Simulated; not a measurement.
System: InSe, space group C2/m (No. 12).

Starting cell:
```xyz
4
Lattice="5.8749 -2.0553 -0.0053 5.8749 2.0553 -0.0053 -1.6051 0.0000 4.2721" Properties=species:S:1:pos:R:3 pbc="T T T"
In   10.3614    0.0000    0.1147
In   -0.2167    0.0000    4.1468
Se    6.6696    0.0000    2.7165
Se    3.4751    0.0000    1.5450
```

Calculation: one atom of a crystal moved along a line, all else fixed, by plane-wave density functional theory with PAW datasets, free energies less that of the undisturbed cell; scalar-relativistic. Level: PBEsol, no spin polarisation.

wave cutoff 420 eV; k mesh 8×8×6; occupations Gaussian; smearing width 0.05 eV; k shift (0, 0, 0) (mesh steps); start relaxed; moved atom 3; direction (0.7807, 0, 0.6249) (Cartesian unit vector).

Describe the result: the energy change and force along the direction (sum over moved atoms) against displacement. The displacement takes the values −0.30, −0.24, −0.18, −0.06, 0.00, 0.12, 0.24, 0.30 Å.

The energy rises on both sides of the starting structure, which is therefore the lowest of these points. The energy change is 0.1994 eV/cell at displacement −0.30 Å and 0.3884 eV/cell at 0.30 Å; the lowest computed point is at displacement 0.00 Å (0.0000 eV/cell). The force along the direction (sum over moved atoms) falls from 1.16 eV/Å at displacement −0.30 Å to −3.11 eV/Å at 0.30 Å, and changes sign near 0.00 Å. The harmonic force constant k (E = k x²/2 near the start) is 5.95 eV/Å².

| displacement (Å) | energy change (eV/cell) | force along the direction (sum over moved atoms) (eV/Å) |
| --- | --- | --- |
| −0.30 | 0.1994 | 1.16 |
| −0.24 | 0.1344 | 1.00 |
| −0.18 | 0.0799 | 0.81 |
| −0.06 | 0.0100 | 0.32 |
| 0.00 | 0.0000 | 0.00 |
| 0.12 | 0.0494 | −0.88 |
| 0.24 | 0.2295 | −2.21 |
| 0.30 | 0.3884 | −3.11 |

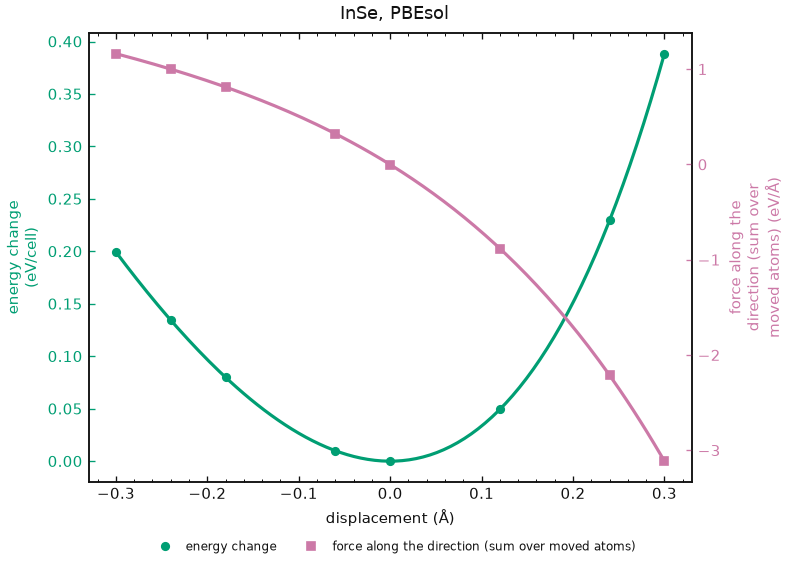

Cost: 8 of the runs behind this (PBEsol single point; inputs of 4 atoms) took 27 to 52 s of wall time each (median 35 s), on one thread of Intel Xeon at 2.7 GHz. Launch command: `dft run input.yaml --threads 1 --pin off --max-ram 2560MiB --backend cpu --events-out ev --progress --plain --runs-dir out`. The hosts were shared, and the program was a development build.
